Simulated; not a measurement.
# SiO2: what the fields show

```cif
data_structure
_symmetry_space_group_name_H-M 'P 1'
_symmetry_Int_Tables_number 1
_cell_length_a 9.0385
_cell_length_b 10.1165
_cell_length_c 8.9248
_cell_angle_alpha 90.000
_cell_angle_beta 90.000
_cell_angle_gamma 90.000
_cell_volume 816.07
loop_
_atom_site_label
_atom_site_type_symbol
_atom_site_fract_x
_atom_site_fract_y
_atom_site_fract_z
_atom_site_occupancy
Si1 Si 0.16976 0.86470 0.90783 1
Si2 Si 0.66976 0.36470 0.90783 1
Si3 Si 0.33024 0.86470 0.59217 1
Si4 Si 0.83024 0.36470 0.59217 1
Si5 Si 0.16976 0.13530 0.09217 1
Si6 Si 0.66976 0.63530 0.09217 1
Si7 Si 0.33024 0.13530 0.40783 1
Si8 Si 0.83024 0.63530 0.40783 1
Si9 Si 0.33024 0.36470 0.90783 1
Si10 Si 0.83024 0.86470 0.90783 1
Si11 Si 0.33024 0.63530 0.09217 1
Si12 Si 0.83024 0.13530 0.09217 1
Si13 Si 0.16976 0.36470 0.59217 1
Si14 Si 0.66976 0.86470 0.59217 1
Si15 Si 0.16976 0.63530 0.40783 1
Si16 Si 0.66976 0.13530 0.40783 1
O1 O 0.32193 0.50000 0.00000 1
O2 O 0.82193 0.00000 0.00000 1
O3 O 0.25000 0.61468 0.25000 1
O4 O 0.75000 0.11468 0.25000 1
O5 O 0.17807 0.50000 0.50000 1
O6 O 0.67807 0.00000 0.50000 1
O7 O 0.00000 0.67593 0.37995 1
O8 O 0.50000 0.17593 0.37995 1
O9 O 0.25000 0.11468 0.25000 1
O10 O 0.75000 0.61468 0.25000 1
O11 O 0.25000 0.38532 0.75000 1
O12 O 0.75000 0.88532 0.75000 1
O13 O 0.17807 0.00000 0.00000 1
O14 O 0.67807 0.50000 0.00000 1
O15 O 0.25000 0.88532 0.75000 1
O16 O 0.75000 0.38532 0.75000 1
O17 O 0.25000 0.25000 0.00000 1
O18 O 0.75000 0.75000 0.00000 1
O19 O 0.00000 0.82407 0.87995 1
O20 O 0.50000 0.32407 0.87995 1
O21 O 0.00000 0.32407 0.62005 1
O22 O 0.50000 0.82407 0.62005 1
O23 O 0.00000 0.17593 0.12005 1
O24 O 0.50000 0.67593 0.12005 1
O25 O 0.32193 0.00000 0.50000 1
O26 O 0.82193 0.50000 0.50000 1
O27 O 0.25000 0.75000 0.00000 1
O28 O 0.75000 0.25000 0.00000 1
O29 O 0.25000 0.25000 0.50000 1
O30 O 0.75000 0.75000 0.50000 1
O31 O 0.25000 0.75000 0.50000 1
O32 O 0.75000 0.25000 0.50000 1
```

Space group Cmce; a structure from a database of computed crystals, not necessarily the ambient phase.

Method: DFT LDA, scalar-relativistic, plane waves, PAW.

In a PAW calculation such maps are meaningful between the atoms, not at the nuclei.

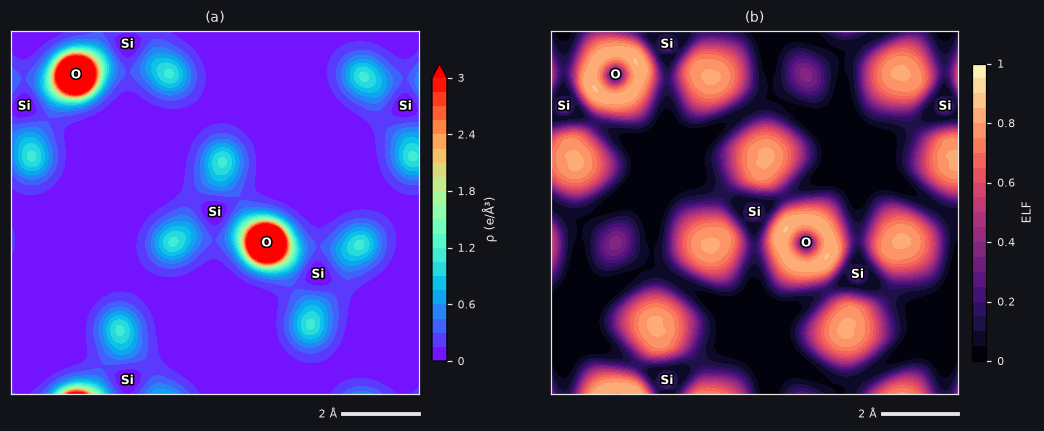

Figure 1. (a) valence charge density (pseudo); (b) electron localisation function on the (100) plane of the conventional cell.

**What do the fields say about this system?**

Atoms in the plane: Si and O. Atoms just off the plane (O, 0.7 Å away) can leave unmarked features too. Si–O (1.60 Å): the density is about 1.3 e/Å³ at the midpoint; the ELF peaks at about 0.85 between the atoms, as expected for a polar covalent bond. The density dies away to nearly zero in the voids. The ELF also peaks beside O, away from the bonds: lone-pair regions.

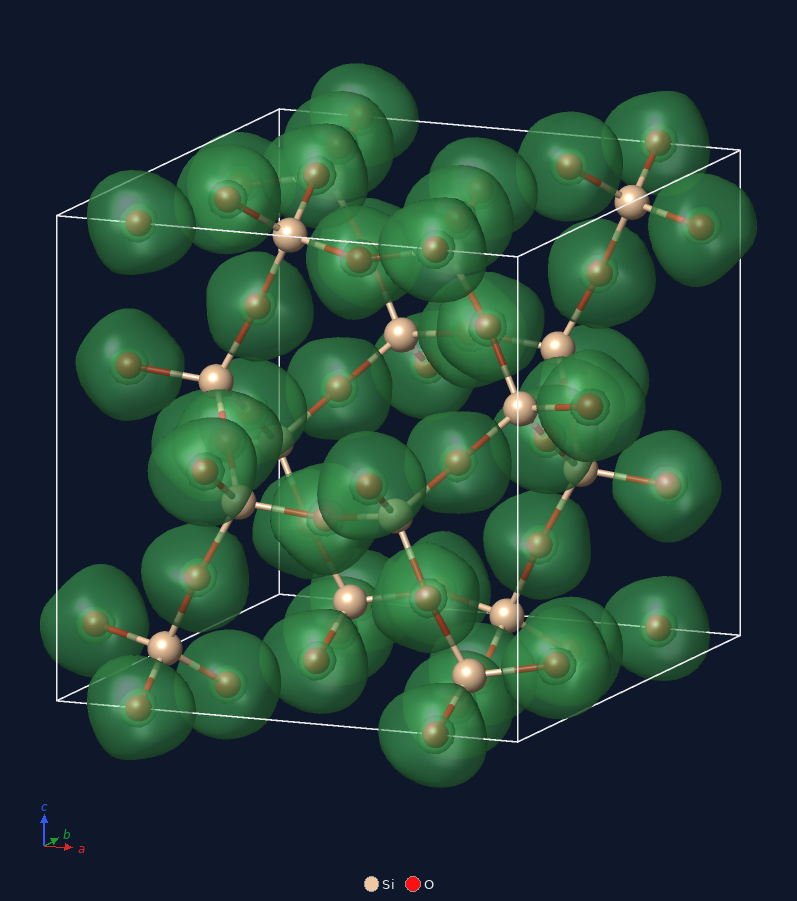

Figure 2. Isosurface of the electron localisation function at 0.65 (green), seen slightly off an axis. Core shells and regions of very low density are left out. Sticks mark near contacts.

**What do the ELF domains correspond to?**

The surface consists of 32 regions on O in which the atom's valence shell and bonds are merged, counted in one cell of 48 atoms. Any copies at cell faces, edges or corners count once.

**Metal or insulator at this level of theory?**

It is gapped, with a Kohn–Sham gap of 5.4 eV on the k-point mesh (the band edges may lie off the mesh, which would make the gap smaller).

Time and hardware: the LDA single point behind this (24 atoms in its input) took 3.2 min on 4 threads of Intel Xeon at 2.5 GHz (Skylake/Cascade Lake), with a peak memory of 3.3 GiB. Launch command: `dft run input.yaml --threads 4 --pin off --max-ram 10240MiB --backend cpu --events-out ev --progress --plain --runs-dir out`. The host was shared with other jobs. The program was a development build.
